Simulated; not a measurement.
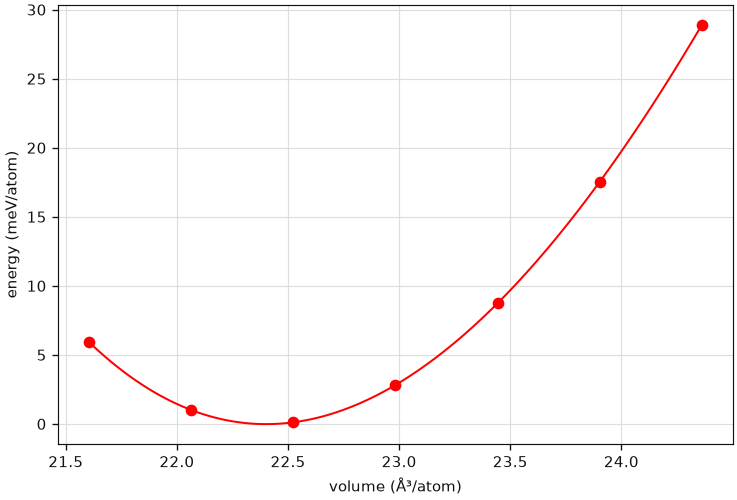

The picture above shows the energy against volume for BaZn₂As₂, space group I4/mmm (No. 139).

Starting cell:
```xyz
5
Lattice="-2.0538 2.0538 6.8110 2.0538 -2.0538 6.8110 2.0538 2.0538 -6.8110" Properties=species:S:1:pos:R:3 pbc="T T T"
Ba    0.0000    0.0000    0.0000
As    0.0000    0.0000    4.9228
As    0.0000    0.0000    8.6991
Zn    2.0538    0.0000    3.4055
Zn    0.0000    2.0538    3.4055
```

How it was computed, with an electronic-structure code: all-electron LAPW DFT, no spin polarisation; energies at scaled volumes of the given cell, shape and fractions fixed, counted from the fit's minimum, third-order Birch-Murnaghan fit. Level: PBEsol.

- k mesh: 9×9×9
- occupations: Fermi–Dirac
- smearing width: 0.05 eV
- potentials: all electron LAPW, scalar relativistic
- program settings: basis error eV/atom 0.001

From this curve and the settings, what does the calculation give for the pressure at the same points?

The pressure falls from 2.47 GPa at volume 21.60 Å³/atom to −4.37 GPa at 24.36 Å³/atom, and changes sign near 22.41 Å³/atom.

```tsv
volume (Å³/atom)	pressure (GPa)
21.60	2.47
22.06	0.99
22.52	-0.33
22.98	-1.52
23.44	-2.58
23.90	-3.53
24.36	-4.37
```

Keep in mind: shape and atomic fractions are frozen while scaling, which makes layered, chain and framework solids too stiff.

Cost: the PBEsol equation of state behind this (5 atoms in its input) needed 4.4 min of wall time on 4 threads of AMD EPYC 7R13 (Zen 3). The host was shared, and the program was a development build.
